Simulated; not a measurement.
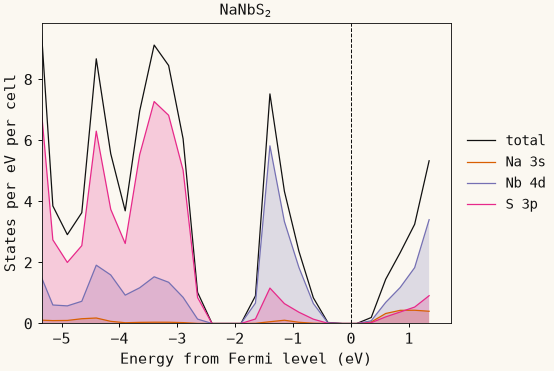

Describe the figure.

Density of states of NaNbS₂, space group P6_3/mmc, 8 atoms in the cell. Method: DFT with PBE, PAW plane waves, no spin polarisation, 9×9×2 k mesh, 420 eV cutoff, Methfessel-Paxton smearing of 0.11 eV. Energies are counted from the Fermi level. The partial curves are projected on Löwdin-orthogonalised atomic shells.

There is a gap; over the k points computed it is 0.64 eV. By projected weight, the top eV of the valence band is Nb 4d (80 %) and S 3p (15 %); the bottom eV of the conduction band is Nb 4d (55 %), Na 3s (20 %) and S 3p (15 %). Both edges come from the same d shell, so this is a d–d gap. The upper group of valence states starts about 1.3 eV under the valence-band top (which lies at −0.3 eV on this axis), with a gap beneath it; it holds about 4 electrons a cell.

The atoms aren't at rest in this cell (largest force 0.4 eV/Å), so the relaxed material can differ. The cell is at 5 GPa in this functional.

The run behind this (8 atoms in its input) took 62 s on one thread (processor not recorded). The program was a development build.
